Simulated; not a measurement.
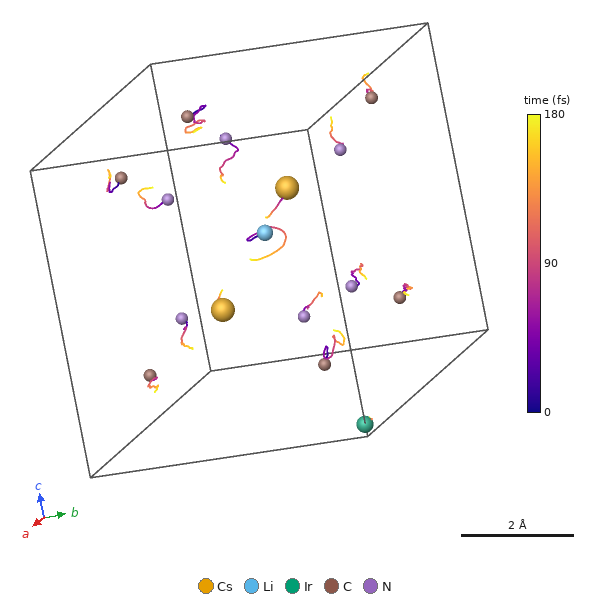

First-principles dynamics of a 16-atom cell of Cs2LiIrC6N6, 180 fs long. It starts from the last geometry of an earlier run, with fresh velocities. Lines trace each atom's path, coloured by time; spheres stand at the starting positions. Seen slightly off an axis in the reduced simulation cell.

Theory: DFT PBEsol, scalar-relativistic, plane waves, PAW. Run with plane-wave cutoff 420 eV; k-point mesh 2 × 2 × 2; Fermi-Dirac smearing 0.05 eV; Langevin thermostat (NVT); set temperature 650 K; time step 1 fs; friction 0.005 per fs.

**Describe the motion.**

Root-mean-square distances from the starting positions over the second half, with the common drift of all atoms taken out: N 0.72 Å, Cs 0.53 Å, C 0.44 Å, Li 0.41 Å, Ir 0.14 Å. The run lasts only 180 fs, too short to tell vibration from diffusion. The mean temperature in the second half is 545 K (standard deviation 64 K). The potential energy in the second half lies on average 20.8 meV per atom above the first frame.

Cost: the PBEsol dynamics run behind this (16 atoms in its input) took 19 min of wall time on one thread of Arm Neoverse V2, with a peak memory of 0.72 GiB. The host was shared, so the time is rough. The program was a development build.
